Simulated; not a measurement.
Input of the run:

```yaml
crystal:
  lattice:
    - [4.982, 0.0, 0.0]
    - [0.0, 4.982, 0.0]
    - [0.0, 0.0, 6.963]
  atoms:
    - { symbol: Si, position: [0.79897, 0.20103, 0.75] }
    - { symbol: Si, position: [0.70103, 0.70103, 0.5] }
    - { symbol: Si, position: [0.20103, 0.79897, 0.25] }
    - { symbol: Si, position: [0.29897, 0.29897, 0.0] }
    - { symbol: O, position: [0.10347, 0.23989, 0.82187] }
    - { symbol: O, position: [0.26011, 0.60347, 0.07187] }
    - { symbol: O, position: [0.89653, 0.76011, 0.32187] }
    - { symbol: O, position: [0.73989, 0.39653, 0.57187] }
    - { symbol: O, position: [0.60347, 0.26011, 0.92813] }
    - { symbol: O, position: [0.76011, 0.89653, 0.67813] }
    - { symbol: O, position: [0.39653, 0.73989, 0.42813] }
    - { symbol: O, position: [0.23989, 0.10347, 0.17813] }
hamiltonian:
  xc: r2scan
  pseudopotentials: { kind: paw }
kpoints:
  mp_grid: { grid: [6, 6, 4] }
  band_path:
    path:
      - [[0.0, 0.0, 0.0], [0.0, 0.5, 0.0], [0.5, 0.5, 0.0], [0.0, 0.0, 0.0], [0.0, 0.0, 0.5], [0.0, 0.5, 0.5], [0.5, 0.5, 0.5], [0.0, 0.0, 0.5]]
      - [[0.0, 0.5, 0.0], [0.0, 0.5, 0.5]]
      - [[0.5, 0.5, 0.0], [0.5, 0.5, 0.5]]
    npoints: 10
scf:
  occupations: { method: fermi_dirac, width: 0.05 }
  n_extra_bands: 30
output:
  forces: true
  stress: true
  eigenvalues: true
  fatbands: false
  write_density: true
  write_potential: true
  elf: true
  volumetric_format: npy
```

System: SiO2, space group P4_12_12 (No. 92), 12 atoms in the cell.

Method: r2SCAN, built-in PAW, no spin polarisation, no spin-orbit coupling, 6×6×4 k mesh, 500 eV cutoff, Fermi-Dirac smearing of 0.05 eV.

What does the calculation give for the electronic structure? The path is Γ–X–M–Γ–Z–R–A–Z|X–R|M–A.

The material is gapped. The gap along this path is 6.37 eV and direct: both edges lie at Γ. The top valence level at Γ is a single band, not degenerate (spin aside). The top valence band spans 0.6 eV and the lowest conduction band 3.6 eV. The direct gaps are 10.04 eV at M, 8.03 eV at Z and 9.12 eV at R.

The cell was measured hot, at 340 K. The PAW data sets were made with another functional. LDA, GGA and most meta-GGA functionals understate gaps. The usual form of SiO2 is α-quartz.

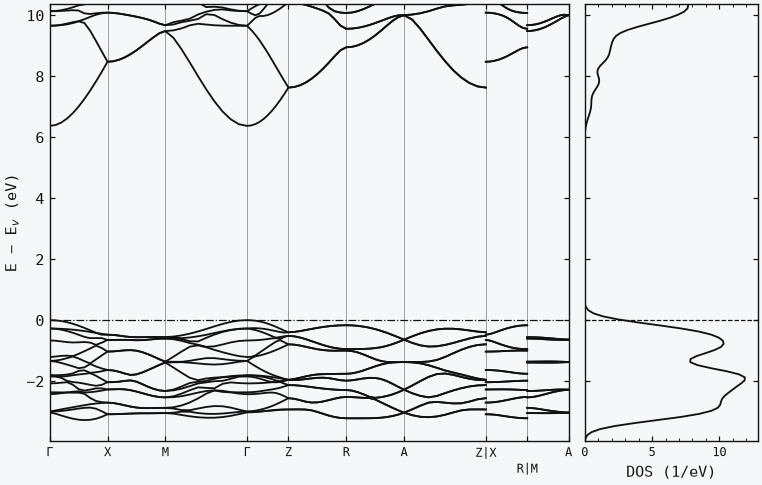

Band structure and density of states. Energies are counted from the top of the valence band. The DOS curve is built from the levels of the k mesh with Gaussians 0.55 eV wide, which also blur the band edges; ripples of that width can come from the mesh.

The r2SCAN band structure behind this (12 atoms in its input) needed 68 s of wall time on 4 threads of Intel Xeon at 2.5 GHz (Skylake/Cascade Lake), with a peak memory of 1.4 GiB. Launch command: `dft run input.yaml --threads 4 --pin off --max-ram 11264MiB --backend cpu --events-out ev --progress --plain --runs-dir out`. The host was shared, so the time is rough. The program was a development build.
